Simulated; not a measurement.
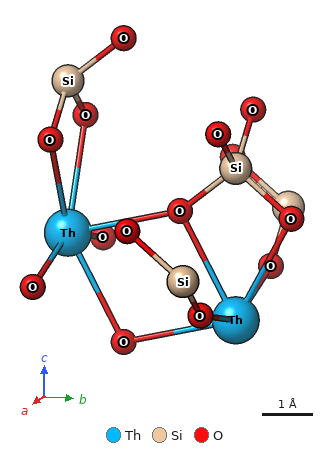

This is the input geometry for a relaxation of solid ThSiO$_{4}$ (set up in I4_1/amd). A ball-and-stick model of the atoms within 4.2 Å of the atom that moves most (axes of the conventional cell (2 times the calculation's cell)), seen slightly off an axis. Lengths and directions refer to the drawn axes.

All numbers below come from DFT, PBE, plane-wave PAW, default files, scalar-relativistic.

The input:
```yaml
crystal:
  lattice:
    - [-3.571, 3.571, 3.1635]
    - [3.571, -3.571, 3.1635]
    - [3.571, 3.571, -3.1635]
  atoms:
    - { symbol: Th, position: [0.0, 0.0, 0.0] }
    - { symbol: Th, position: [0.75, 0.25, 0.5] }
    - { symbol: Si, position: [0.5, 0.5, 0.0] }
    - { symbol: Si, position: [0.25, 0.75, 0.5] }
    - { symbol: O, position: [0.513, 0.347, 0.166] }
    - { symbol: O, position: [0.097, 0.431, 0.334] }
    - { symbol: O, position: [0.181, 0.347, 0.834] }
    - { symbol: O, position: [0.097, 0.763, 0.666] }
    - { symbol: O, position: [0.237, 0.903, 0.334] }
    - { symbol: O, position: [0.653, 0.487, 0.834] }
    - { symbol: O, position: [0.569, 0.903, 0.666] }
    - { symbol: O, position: [0.653, 0.819, 0.166] }
kpoints:
  mp_grid: { grid: [5, 5, 5] }
scf:
  occupations: { method: fermi_dirac, width: 0.02 }
hamiltonian:
  xc: pbe
  pseudopotentials: { kind: paw }
output:
  forces: true
  stress: true
  populations: true
  efg: { quadrupole_moments_barn: { O: -0.02558 }, contact_densities: true }
relax:
  f_tol: 0.02
  max_steps: 60
```

Run as
```bash
dft run input.yaml --threads 1 --pin off --max-ram 3072MiB --backend cpu --events-out ev --progress --plain --runs-dir out
```

**Predict the outcome.**

The energy falls by 2.745 eV per cell of the calculation in 3 accepted moves (4 points after the start). The largest force component goes from 5 to 0.019 eV/Å. 1 step only repeated the SCF at the same geometry. The largest moves, 0.12 Å, are those of 8 atoms (O5, O6, O7, O8 and others). O7 goes along [0 −1 −1]. Si and Th stay in place. The lattice vectors keep their values. Some distances before and after: Si3–O10 1.531 → 1.646 Å, Th1–O11 2.463 → 2.364 Å, Th1–O10 2.495 → 2.465 Å. Among the angles between lasting bonds that change: Th1–O7–Th2 103.9° → 107.9°, Th1–O7–Si3 100.9° → 98.7°. The space group stays I4_1/amd (No. 141). The run took roughly 22 core-seconds on a shared host.

Step by step:

| step | E − E(0), meV/atom | largest force component, eV/Å | note |
| --- | --- | --- | --- |
| 0 | 0.00 | 5.0114 |  |
| 1 | -175.10 | 2.1972 |  |
| 2 | -227.84 | 0.2477 |  |
| 3 | -228.76 | 0.0186 |  |
| 4 | -228.76 | 0.0187 | same geometry, SCF repeated |

After the run, drawn alike:

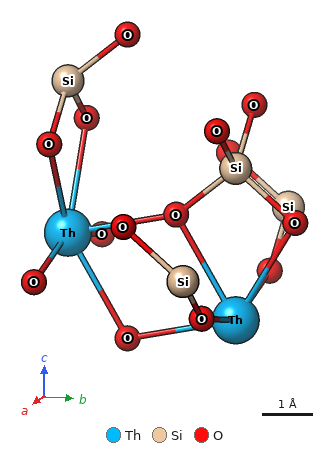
